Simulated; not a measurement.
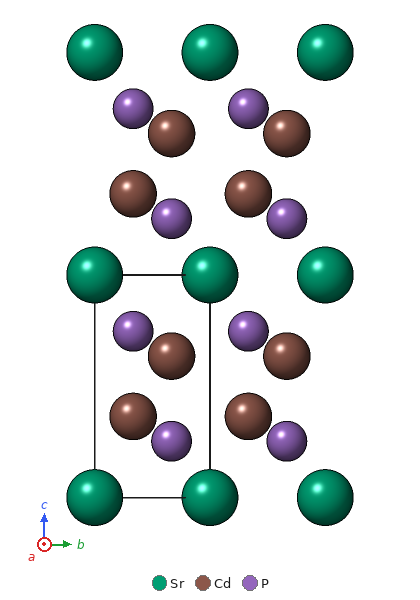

The picture looks along a close-packed row of the hexagonal mesh; c points upwards. Every atom sits on one of the three columns of the mesh; call them A, B, C in the order in which they first turn up. The sequence starts with the first layer at or above the cell's origin.

SrCd₂P₂ (space group P-3m1, No. 164): the geometry relaxed with DFT PBE, scalar-relativistic, plane waves, PAW.

Read off the stacking sequence over one period.

Sr(A) – P(B) – Cd(C) – Cd(B) – P(C) (five layers in 7.32 Å).

How are the P layers alone stacked?

P layers alone: BC, the hexagonal close-packed type.

Which positions between or in the P layers do the other atoms fill?

Cd: two tetrahedral sites; Sr: one octahedral site, counted in one hexagonal cell.

The PBE cell relaxation behind this (5 atoms in its input) took 1.7 min of wall time on one thread of Arm Neoverse N1, with a peak memory of 0.46 GiB. The host was shared, so the time is rough. The program was a development build.
